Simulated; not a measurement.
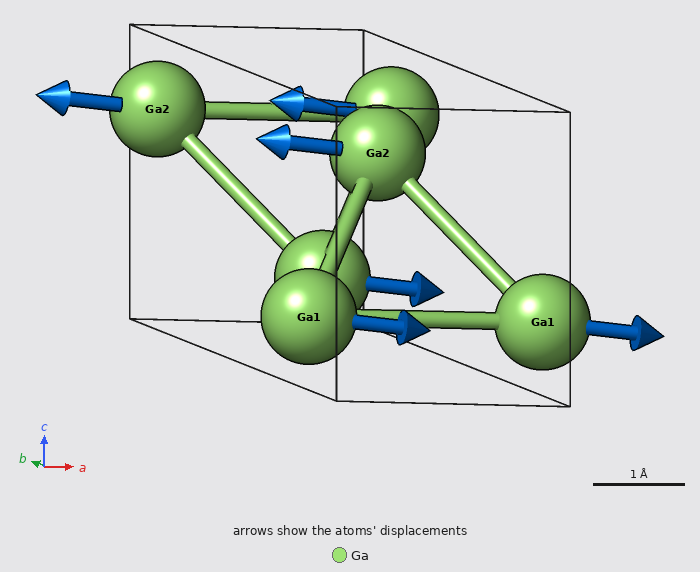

The lowest optical mode of crystalline Ga, space group C2/c (No. 15), at the zone centre. The blue arrows give the relative displacements of the atoms. Style: ball-and-stick. Shown: the conventional cell (2 times the calculation's cell), slightly off an axis. Lengths and directions refer to the drawn axes.

All numbers below come from DFT LDA, scalar-relativistic, plane waves, PAW.

Input
```yaml
crystal:
  lattice:
    - [1.3542735557, -3.9065382138, -0.0163361335]
    - [1.3542735557, 3.9065382138, -0.0163361335]
    - [-0.1542549587, 0.0, 3.2790070094]
  atoms:
    - { symbol: Ga, position: [0.8663199157, 0.1336800843, 0.25] }
    - { symbol: Ga, position: [0.1336800843, 0.8663199157, 0.75] }
basis:
  ecutwfc: 420
kpoints:
  mp_grid: { grid: [16, 16, 12] }
hamiltonian:
  xc: lda
scf:
  occupations: { method: fermi_dirac, width: 0.15 }
output:
  eigenvalues: true
phonons:
  method: dfpt
  eigenvectors: true
```

Run as
```bash
dft run input.yaml --threads 1 --pin off --max-ram 3072MiB --backend cpu --events-out ev --progress --plain --runs-dir out
```

The frequencies depend somewhat on the k-mesh and the smearing.

Question: Is the structure stable against all modes at this point?

Answer: Yes: this softest mode has a real frequency, and so have all others here. That speaks for this wave vector alone: the rest of the zone isn't judged here. This is the B_g mode at 47 cm⁻¹, the lowest optical level, Raman-active by symmetry. All motion is roughly along a; atoms of one kind move against one another, with no net shift of their sublattice.

Cost: a run of the LDA phonon calculation behind this needed 3.5 min on one thread of Arm Neoverse V1, with a peak memory of 1.7 GiB. The host was shared with other jobs. The program was a development build.
